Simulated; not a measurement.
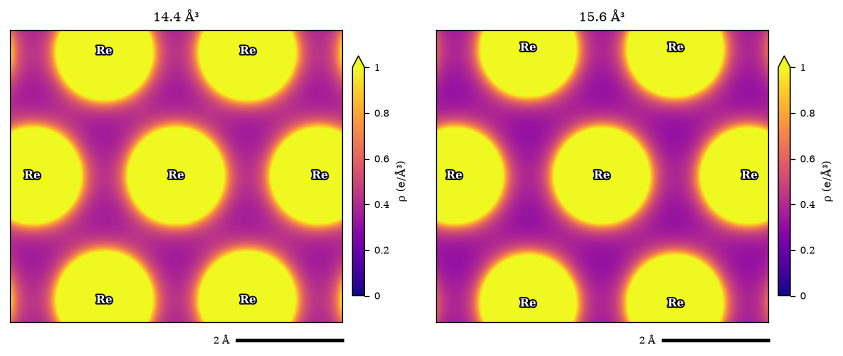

Re. The valence charge density (pseudo) of cells scaled evenly to different volumes (given per atom above each panel), on the (001) plane of each (indices in the axes of the cell below), at one length scale and on one colour scale.

The calculation used an electronic-structure code, Kohn-Sham DFT of a periodic cell, PBE, built-in PAW.

Core electrons are frozen (PAW), and the valence fields are smoothed inside the atomic spheres.

The largest cell:

```xyz
2
Lattice="2.8149 0.0000 0.0000 -1.4075 2.4378 0.0000 0.0000 0.0000 4.5456" Properties=species:S:1:pos:R:3 pbc="T T T"
Re    1.4075    0.8126    3.4092
Re    0.0000    1.6252    1.1364
```

| volume (Å³/atom) | Re–Re contact in the plane (Å) | ρ at its midpoint (e/Å³) | pressure (GPa) | 
| --- | --- | --- | --- |
| 14.42 | 2.742 | 0.434 | 14.2 | 
| 14.71 | 2.761 | ? | ? | 
| 15.60 | 2.815 | 0.388 | −14.0 | 

Question: What values belong in the row with question marks?

Answer: Over the known rows ln ρ falls by 1.53 per Å of Re–Re distance (the line through the two), which gives 0.422 e/Å³ at 2.761 Å; the calculation gives 0.422 e/Å³. For the pressure, a straight line in volume between the neighbouring rows gives 7.3 GPa; the calculation gives 6.0, lower because pressure rises ever faster on compression.

Run times: 3 timed runs behind this (PBE single point; inputs of 2 atoms) took 0.95 to 1.1 s of wall time each, on 2 threads of Arm Neoverse V2. Launch command: `dft run input.yaml --threads 2 --pin off --max-ram 5632MiB --backend cpu --events-out ev --progress --plain --runs-dir out`. The hosts were shared, so the times are rough. The program was a development build.
